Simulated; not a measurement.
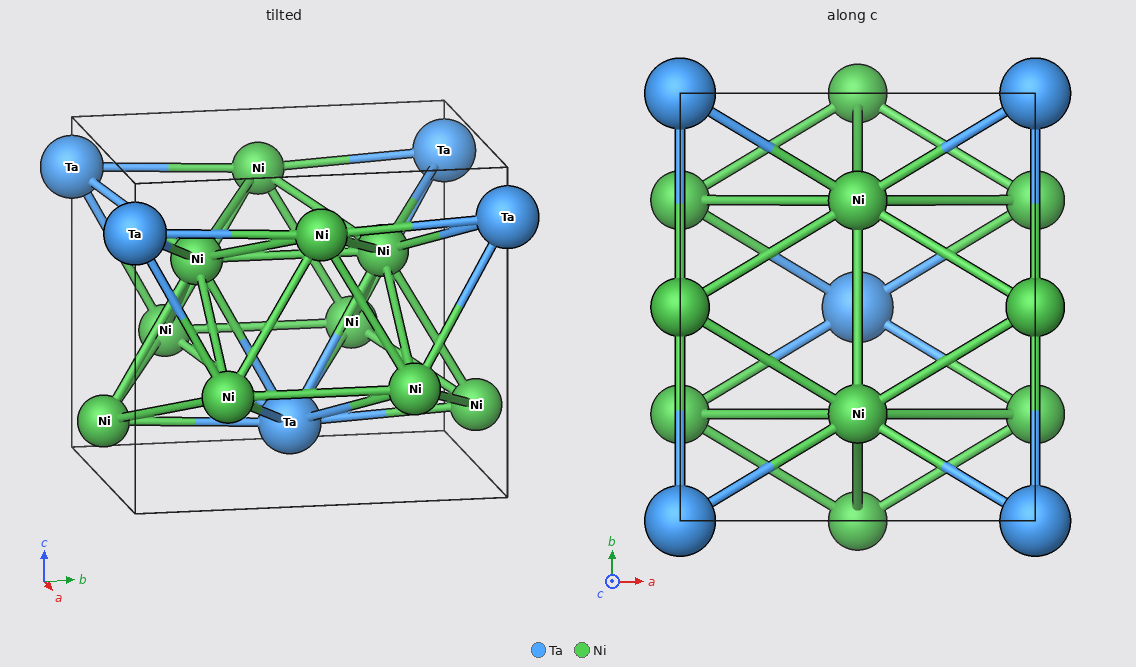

Ball-and-stick representation of a periodic structure, projected slightly off an axis and along the c axis. The wireframe shows the conventional unit cell. Cell: a = 4.25 Å, b = 5.12 Å, c = 4.55 Å, α = 90.00°, β = 90.00°, γ = 90.00°.

Starting structure: a structure as deposited in the Crystallography Open Database. Earlier steps of the study may have refined or changed the cell and positions. An electronic-structure calculation with the program was run on it.

> In words:

The structure is one of TaNi3. It is primitive orthorhombic, space group Pmmn (No. 59). Counting shared atoms by their share gives 2 Ta, 6 Ni, or 8 atoms. About every Ta there are twelve Ni in an anticuboctahedral arrangement at about 2.6 Å. Ni is surrounded by eight Ni and four Ta in a distorted anticuboctahedral arrangement (about 2.5 to 2.7 Å to Ni, 2.6 Å to Ta). Not all metal-metal contacts are counted. The bonds build a three-dimensional framework.

Calculation details: unnamed code, DFT PBE, scalar-relativistic, plane waves, PAW; plane waves up to 420 eV, a 10×8×8 grid in reciprocal space, Gaussian smearing of 0.1 eV, no spin polarisation (a spin-restricted run, not always the ground state).

> Is it conducting or gapped at this level?

A metal: bands cross the Fermi level.

> How charged are the atoms, by the Bader scheme?

Ta +1.25 e; Ni -0.42 e.

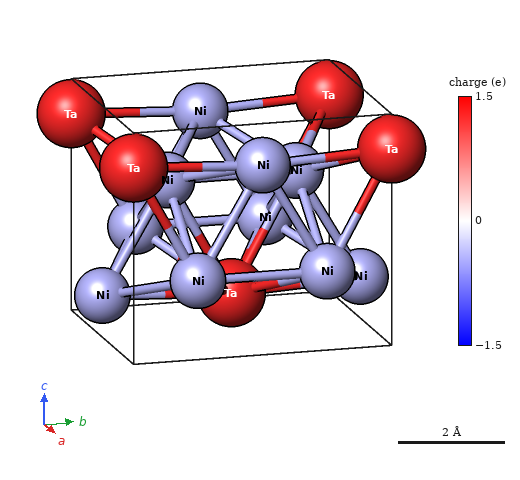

The atoms coloured by those charges. The run's cell of 8 atoms is drawn.

> Does the calculation find this structure at rest?

Yes. All forces vanish to within 0.01 eV/Å. The pressure is 0.0 GPa, close to zero.

The PBE single point behind this (8 atoms in its input) needed 46 s on 4 threads of Intel Xeon 6975P-C (Granite Rapids), with a peak memory of 1.6 GiB. The command was `dft run input.yaml --threads 4 --pin off --max-ram 8192MiB --backend cpu --events-out ev --progress --plain --runs-dir out`. The host was shared, so the time is rough. The program was a development build.
